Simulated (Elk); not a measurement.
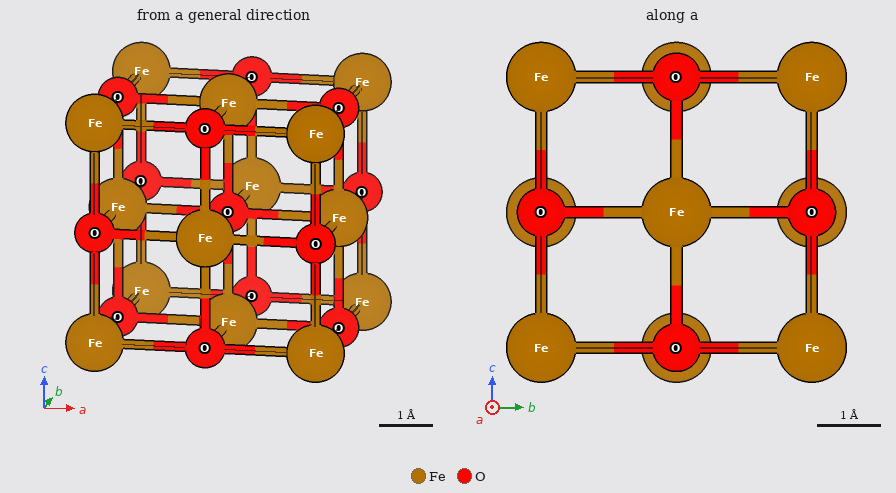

An orthographic ball-and-stick view of the structure, from a general direction and along the a axis. The lines enclose the conventional unit cell; boundary atoms appear with their images.

The cell measures a = 4.311 Å, b = 4.311 Å, c = 4.311 Å, α = 90.00°, β = 90.00°, γ = 90.00°.

> Formula?

FeO. The cell holds 4 Fe, 4 O, counting shared atoms by their share.

> What kind of lattice is this?

Face-centred cubic.

> What structure family is shown?

Rock salt (NaCl type).

> In how many dimensions do the bonds extend?

The bonds build a three-dimensional framework.

It goes back to a structure as deposited in the Crystallography Open Database. Earlier steps of the study may have refined or changed the cell and positions. It went into a calculation with Elk.

Run time: the Elk run behind this (2 atoms in its input) took 93 s of wall time on one thread (processor not recorded).
